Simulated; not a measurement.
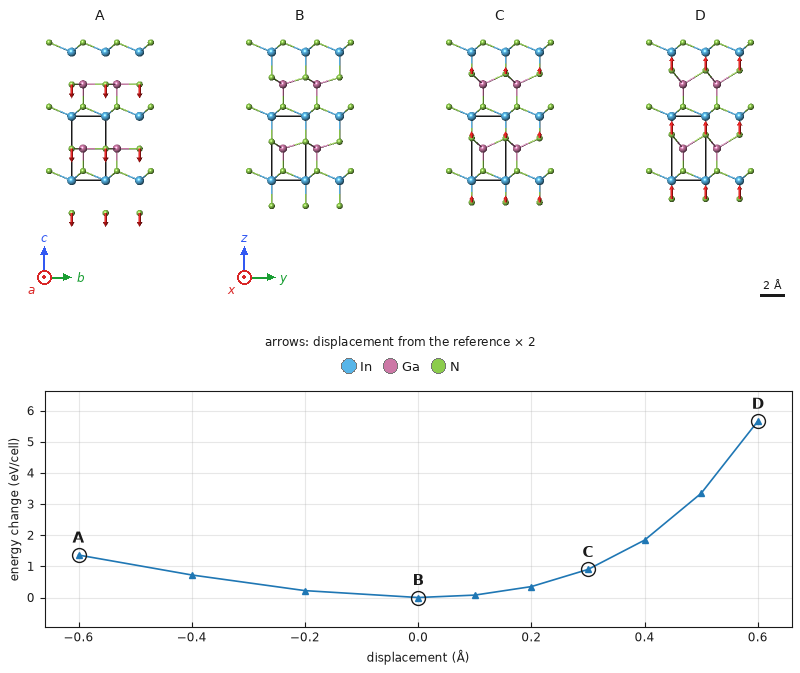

Crystalline InGaN₂ (P3m1): an N atom (one in each cell of 4 atoms) is moved along Cartesian [0 0 1], all else fixed. The lettered frames are marked on the plot. Style: ball-and-stick. Shown: the cell of the calculation, repeated 2 × 2 × 2 with one cell outlined, along the a axis. Red arrows: displacements from the reference.

All numbers below come from DFT PBEsol, scalar-relativistic, plane waves, PAW. Set-up: plane-wave cutoff 420 eV; k-point mesh 12 × 12 × 6; occupations gaussian; smearing width 0.03 eV; no spin polarisation. Energies (free energies at the smearing named) are counted from the relaxed crystal.

Describe the profile.

Of the computed points the lowest is at the displacement 0.00 Å, 0.00 eV/cell. At the ends of the scan the energy is 1.36 eV/cell (−0.60 Å) and 5.66 eV/cell (0.60 Å). A fit over the points gives a curvature at zero of about 14 eV/Å². The well is lopsided: at ±0.60 Å the energy is 4.2 times higher on the positive side. At the highest point the shortest interatomic distance is 1.57 Å, against 1.92 Å in the reference. The distortion keeps the space group P3m1. The band gap on the mesh, 0.31 eV in the reference, closes at −0.60 Å.

The computed points:

```csv
displacement (Å),energy change (eV/cell)
−0.60,1.36
−0.40,0.72
−0.20,0.22
0.00,0.00
0.10,0.08
0.20,0.35
0.30,0.90
0.40,1.84
0.50,3.35
0.60,5.66
```

Run times: 10 of the runs behind this (PBEsol single point; inputs of 4 atoms) needed 5.9 to 11 s of wall time each (median 8 s), on one thread of Intel Xeon 6975P-C (Granite Rapids). Launch command: `dft run input.yaml --threads 1 --pin off --max-ram 2560MiB --backend cpu --events-out ev --progress --plain --runs-dir out`. The hosts were shared with other jobs. The program was a development build.
